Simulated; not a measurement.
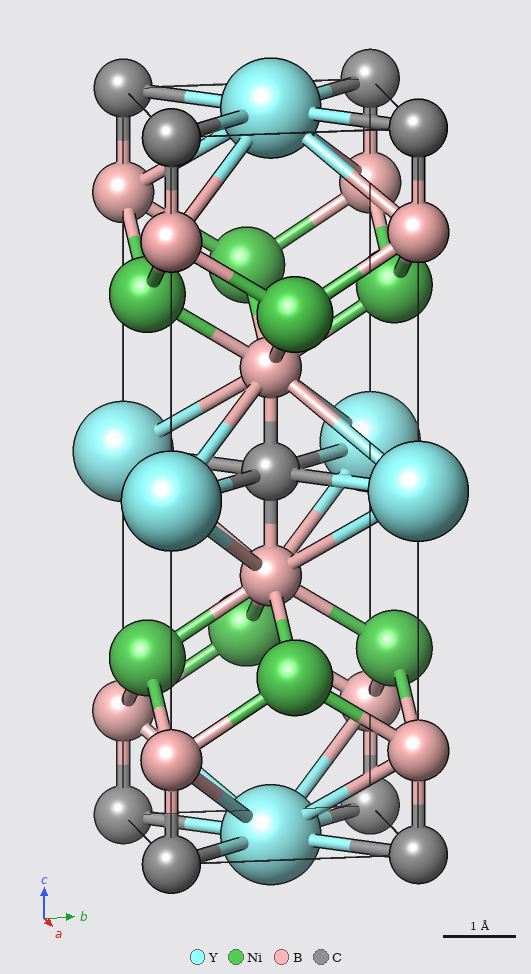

We look at a ball-and-stick model of the crystal slightly off an axis. The conventional unit cell is outlined; an atom on or near a face, edge or corner is repeated at each equivalent position. Cell: a = 3.54 Å, b = 3.54 Å, c = 10.43 Å, α = 90.00°, β = 90.00°, γ = 90.00°.

Provenance: a structure listed in the Materials Project. Earlier steps of the study may have refined or changed the cell and positions. The program was used for an electronic-structure calculation on it.

Question: What can be read from this drawing?

Answer: The formula is YNi2B2C. The symmetry is that of I4/mmm (No. 139), on a body-centred tetragonal lattice. The cell comprises 2 formula units: 2 Y, 4 Ni, 4 B, 2 C. The coordination shell of Y holds eight B and four C (about 2.9 Å to B, 2.5 Å to C). Ni sits among four B in a distorted tetrahedral arrangement at about 2.1 Å. B bonds to four Y, four Ni and one C (about 2.9 Å to Y, 2.1 Å to Ni, 1.5 Å to C). Each C atom is coordinated by four Y and two B in a distorted octahedral arrangement (about 2.5 Å to Y, 1.5 Å to B). Some metal-metal contacts may not be counted. The bonds build a three-dimensional framework.

Calculation details: unnamed code, DFT PBEsol, scalar-relativistic, plane waves, PAW; 420 eV cutoff, k-points about 0.18 Å⁻¹ apart, Gaussian smearing of 0.1 eV, no spin polarisation (a spin-restricted run, not always the ground state).

Question: Metal or not?

Answer: No gap: in this calculation bands cross the Fermi level.

Question: How charged are the atoms, by the Bader scheme?

Answer: Y +1.76 e; Ni -0.17 e; B +0.49 e; C -2.39 e.

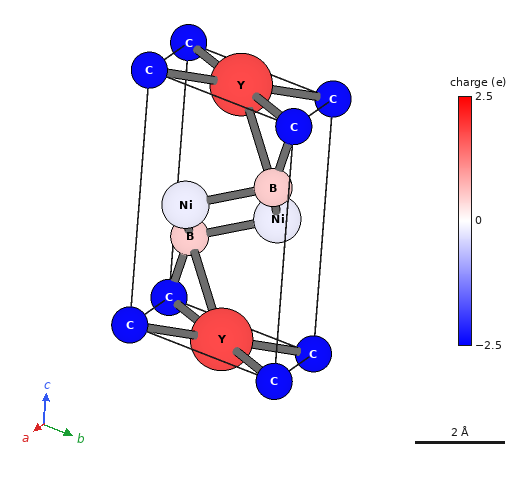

The atoms coloured by those charges. The run's cell of 6 atoms is drawn in a reduced setting, so axes and origin can differ from the first picture.

Question: Can this geometry be taken as optimised?

Answer: No. The largest force is 0.20 eV/Å, on B. The pressure is -5.7 GPa, so the cell would contract.

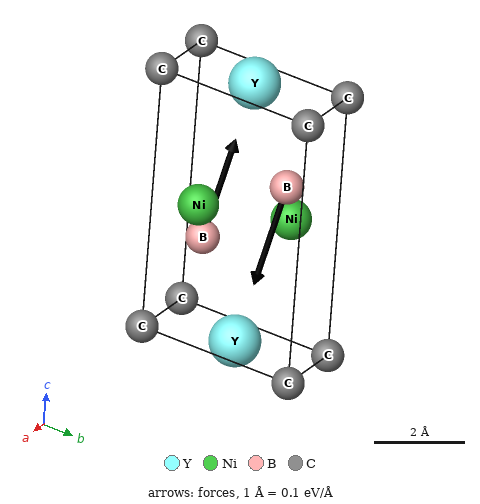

The forces as arrows. The run's cell of 6 atoms is drawn in a reduced setting, so axes and origin can differ from the first picture.

Timing: the PBEsol single point behind this (6 atoms in its input) needed 8.8 min on one thread of AMD EPYC (Zen 3), with a peak memory of 1.3 GiB. Command: `dft run input.yaml --threads 1 --pin off --max-ram 2560MiB --backend cpu --events-out ev --progress --plain --runs-dir out`. The host was shared with other jobs. The program was a development build.
